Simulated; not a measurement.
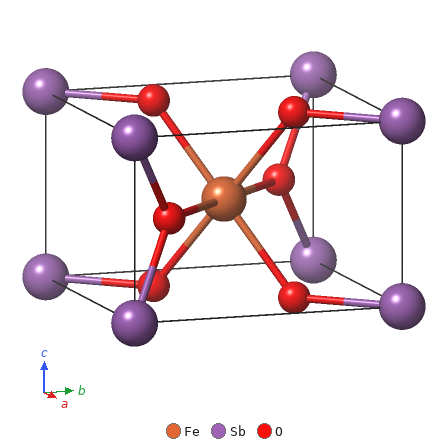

System: FeSbO₄, space group Cmmm (No. 65). The picture shows the cell.

Structure:
```yaml
crystal:
  lattice:
    - [3.23634, -3.34885, 0.00000]
    - [3.23634, 3.34885, 0.00000]
    - [0.00000, 0.00000, 3.07511]
  atoms:
    - { symbol: Fe, position: [0.50000, 0.50000, 0.50000] }
    - { symbol: Sb, position: [0.00000, 0.00000, 0.00000] }
    - { symbol: O, position: [0.30264, 0.30264, 0.00000] }
    - { symbol: O, position: [0.69736, 0.69736, 0.00000] }
    - { symbol: O, position: [0.19291, 0.80709, 0.50000] }
    - { symbol: O, position: [0.80709, 0.19291, 0.50000] }
```

One of the inputs:
```
crystal:
  lattice:
    - [3.2363364005, -3.3488517124, 0.0]
    - [3.2363364005, 3.3488517124, 0.0]
    - [0.0, 0.0, 3.07510828]
  atoms:
    - { symbol: Fe, position: [0.5, 0.5, 0.5], spin: 4.0 }
    - { symbol: Sb, position: [0.0, 0.0, 0.0] }
    - { symbol: O, position: [0.30264023, 0.30264023, 0.0] }
    - { symbol: O, position: [0.69735977, 0.69735977, 0.0] }
    - { symbol: O, position: [0.19291241, 0.80708759, 0.5] }
    - { symbol: O, position: [0.80708759, 0.19291241, 0.5] }
basis:
  ecutwfc: 420
kpoints:
  mp_grid: { grid: [8, 8, 12] }
hamiltonian:
  xc: pbe
scf:
  occupations: { method: gaussian, width: 0.1 }
  lower_state_search: "off"
output:
  forces: true
  stress: true
  eigenvalues: true
  populations: true
magnetization:
  spin_polarized: true
relax:
  adjacent_minimum: "off"
  f_tol: 0.01
  max_steps: 60
  cell: { stress_tol: 0.05 }
```

Command:
```bash
dft run input.yaml --threads 1 --pin off --max-ram 2560MiB --backend cpu --events-out ev --progress --plain --runs-dir out
```

Calculation: several magnetic starts of one crystal ranked with cell and atoms relaxed in each order, signs over the magnetic atoms (u up, d down); plane-wave DFT of a periodic cell. Level: PBE.

```json
{"setting": "cell charge", "value": "0 e"}
{"setting": "exact exchange fraction", "value": "0"}
{"setting": "potentials", "value": "PAW default"}
{"setting": "wave cutoff", "value": "420 eV"}
{"setting": "k mesh", "value": "8x8x12"}
{"setting": "occupation rule", "value": "Gaussian"}
{"setting": "occupation width", "value": "0.1 eV"}
```

Predict the energy above the lowest of each magnetic start. The cases: non-magnetic; ferromagnetic.

Among these starts the lowest is ferromagnetic; non-magnetic is 78.2 meV/atom higher. The largest site moment, in μB, is 0.000 for non-magnetic and 3.597 for ferromagnetic. The final order is non-magnetic for non-magnetic and ferromagnetic for ferromagnetic.

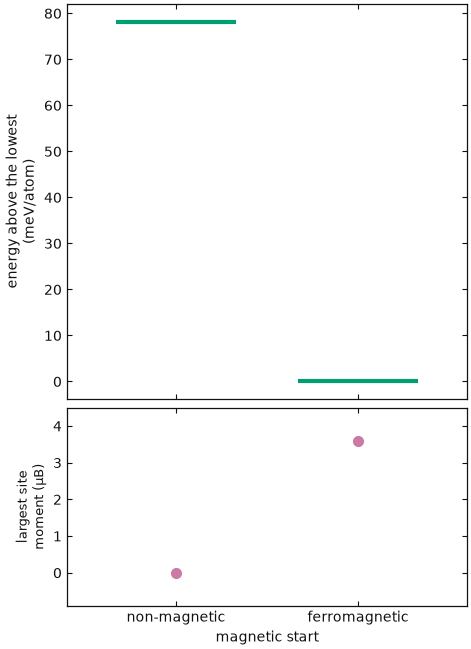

Of two timed runs behind this (PBE cell relaxation; inputs of 6 atoms), the shorter needed 3 min of wall time and the longer 7.5 min, on one thread of Arm Neoverse V1. The hosts were shared with other jobs. The program was a development build.
